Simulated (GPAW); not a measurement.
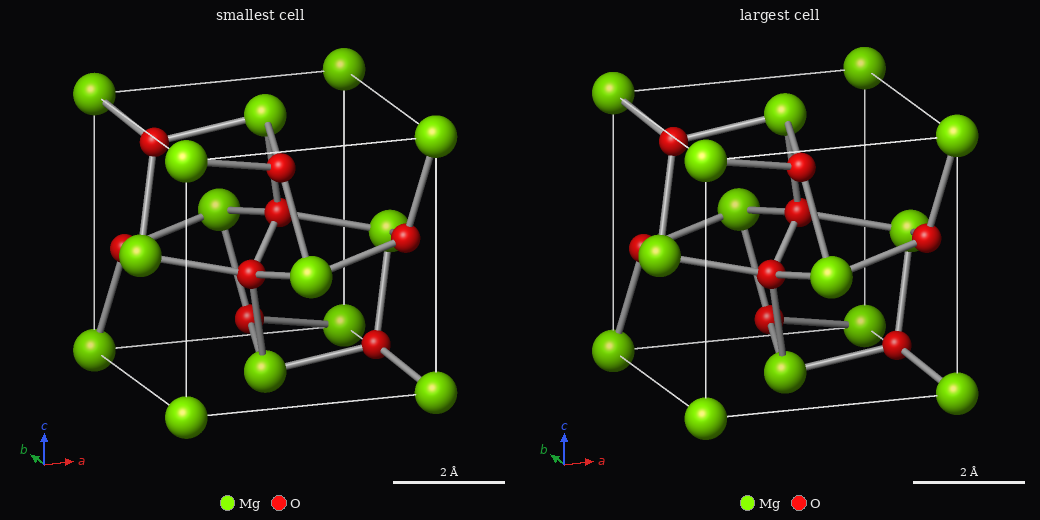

MgO₂, pyrite, space group Pa-3 (No. 205), relaxed (cell and atoms, zero pressure) with five choices of dispersion term on top of PBEsol; the smallest and the largest of the relaxed conventional cells are drawn to one scale (sticks follow a distance rule). The start was a structure listed in the Materials Project.

Alike in all runs: GPAW 26.7.0; functional PBEsol; potentials PAW data sets generated in the run's folder for this functional; cutoff 800 eV; k mesh 4 × 4 × 4 on the run's cell of 12 atoms; occupations fermi-dirac, width 0.05 eV; no spin polarisation; no spin-orbit coupling.

| level | volume (Å³/atom) | a (Å) | gap (eV) |
| --- | --- | --- | --- |
| D3 | ? | ? | ? |
| D3(BJ)-ATM | 9.33 | 4.820 | 4.02 |
| none | 9.48 | 4.846 | 3.97 |
| D3(BJ) | 9.30 | 4.814 | 4.04 |
| D4 | 9.38 | 4.828 | 4.00 |

What does D3 give?

Volume 9.38 Å³/atom; a 4.828 Å; gap 4.00 eV. That is level with D4 in volume.

Order the levels by the relaxed volume, smallest first.

D3(BJ) (9.30 Å³/atom), D3(BJ)-ATM (9.33 Å³/atom), D3 and D4 (9.38 Å³/atom), none (9.48 Å³/atom). Rows within a few tenths of a per cent can't be told apart.

Gaps are the least found among the computed k-points, which can miss the band edges.

Caveat: the grids may change between steps; semilocal functionals give gaps below the measured ones.

Cost: 5 timed runs behind this (inputs of 12 atoms) needed 4.9 to 11 min of wall time each (median 7.8 min), on one thread of Arm Neoverse V1. Among them: PBEsol+D3 cell relaxation, 4.9 min; PBEsol+D4 cell relaxation, 5.6 min; PBEsol+D3(BJ) cell relaxation, 7.8 min; PBEsol cell relaxation, 11 min. This isn't a like-for-like benchmark. The hosts were shared, so the times are rough.
